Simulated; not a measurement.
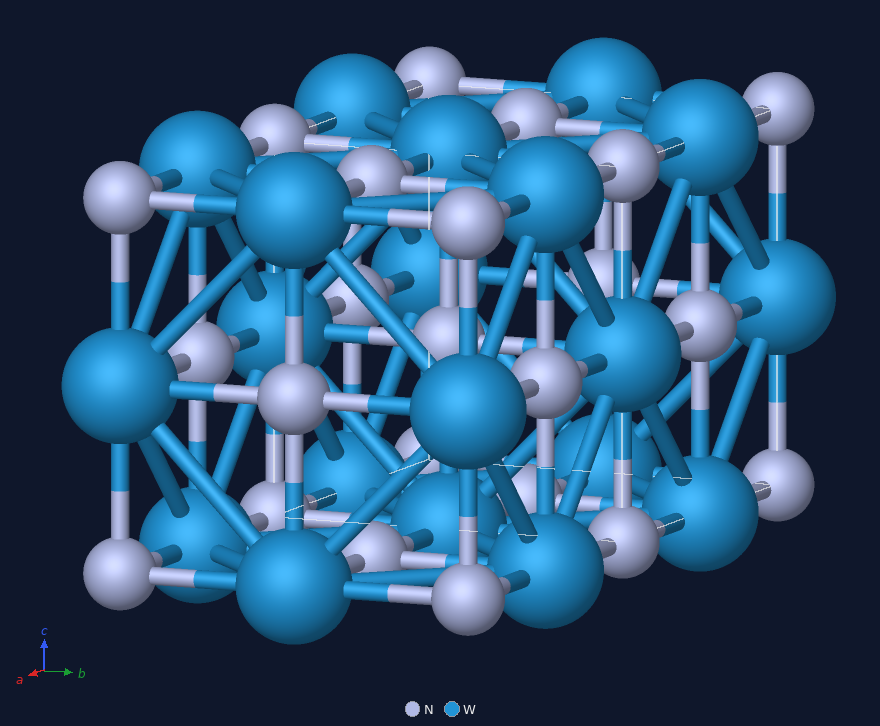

A ball-and-stick picture of a crystal structure, seen slightly off an axis. One conventional unit cell is drawn solid; the view covers 2×1×1 cells. Cell: a = 4.171 Å, b = 4.171 Å, c = 4.171 Å, α = 90.00°, β = 90.00°, γ = 90.00°.

- The solid is W3N4.
- It is primitive cubic, space group Pm-3m (No. 221).
- The cell has 7 atoms, namely 3 W, 4 N.
- Coordination numbers (contacts within bonding distance): W 14 and N 4 to 6 (mean 4.5).

Note that this is a structure as deposited in the Crystallography Open Database, scaled to 103.6 % of the listed volume, and that it hasn't been relaxed. A calculation with the program used it as input.

The run behind this (7 atoms in its input) needed 61 s (wall time) on one thread (processor not recorded). The program was a development build.
